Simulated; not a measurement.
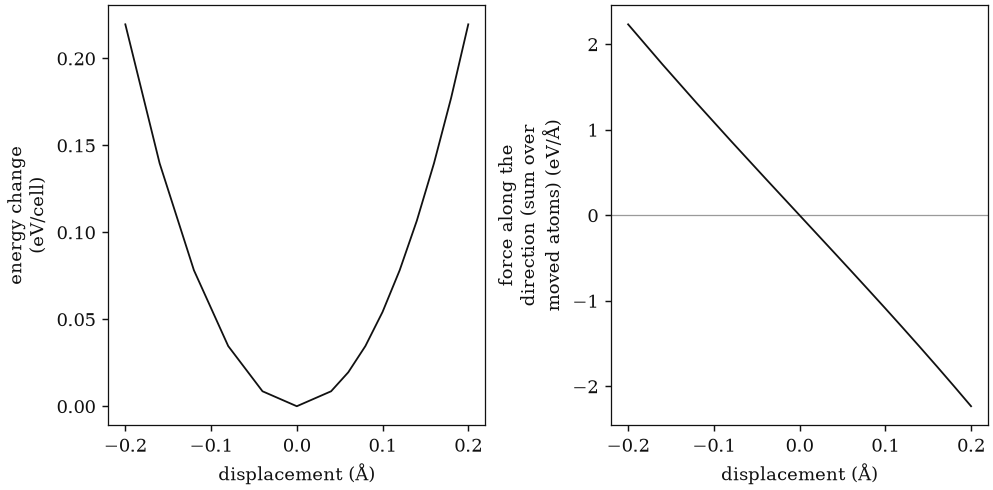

The plot gives the computed energy change and force along the direction (sum over moved atoms) against displacement for GaP, space group F-43m (No. 216).

Structure:
```yaml
crystal:
  lattice:
    - [5.45050, 0.00000, 0.00000]
    - [0.00000, -5.45050, 0.00000]
    - [0.00000, 0.00000, -5.45050]
  atoms:
    - { symbol: Ga, position: [0.00000, 0.50000, 0.50000] }
    - { symbol: Ga, position: [0.50000, 0.00000, 0.50000] }
    - { symbol: Ga, position: [0.50000, 0.50000, 0.00000] }
    - { symbol: Ga, position: [0.00000, 0.00000, 0.00000] }
    - { symbol: P, position: [0.75000, 0.75000, 0.75000] }
    - { symbol: P, position: [0.25000, 0.25000, 0.75000] }
    - { symbol: P, position: [0.25000, 0.75000, 0.25000] }
    - { symbol: P, position: [0.75000, 0.25000, 0.25000] }
```

Method: one atom of a crystal moved along a line, all else fixed, by plane-wave density functional theory with PAW datasets, free energies less that of the undisturbed cell; scalar-relativistic. Level: PBE, no spin polarisation.

```tsv
setting	value
wave cutoff	420 eV
k mesh	6×6×6
occupations	Gaussian
smearing width	0.05 eV
k shift	(0, 0, 0) (mesh steps)
start	as given
moved atom	1
direction	(0.7071, -0.7071, 0) (Cartesian unit vector)
```

The points at displacement −0.16, −0.08, 0.04, 0.12 and 0.2 follow from computed ones by symmetry.

**Is the given structure stable along this path?**

Yes: the energy rises on both sides of the starting structure, which is therefore a minimum along this path.

**Read off the course of the force along the direction (sum over moved atoms).**

It falls from 2.23 eV/Å at displacement −0.20 Å to −2.23 eV/Å at 0.20 Å, and changes sign near 0.00 Å.

Caveats: reference crystal is not relaxed.

The computed values:

```tsv
displacement (Å)	energy change (eV/cell)	force along the direction (sum over moved atoms) (eV/Å)
-0.20	0.2196	2.23
-0.16	0.1397	1.77
-0.12	0.0782	1.31
-0.08	0.0346	0.87
-0.04	0.0086	0.43
0.00	0.0000	0.00
0.04	0.0086	-0.43
0.06	0.0195	-0.65
0.08	0.0346	-0.87
0.10	0.0542	-1.09
0.12	0.0782	-1.31
0.14	0.1067	-1.54
0.16	0.1397	-1.77
0.18	0.1773	-2.00
0.20	0.2196	-2.23
```

Cost: 10 of the runs behind this (PBE single point; inputs of 8 atoms) took 7 to 35 s of wall time each (median 25 s), on 2 threads of Arm Neoverse V1. Launch command: `dft run input.yaml --threads 2 --pin off --max-ram 5120MiB --backend cpu --events-out ev --progress --plain --runs-dir out`. The hosts were shared with other jobs. The program was a development build.
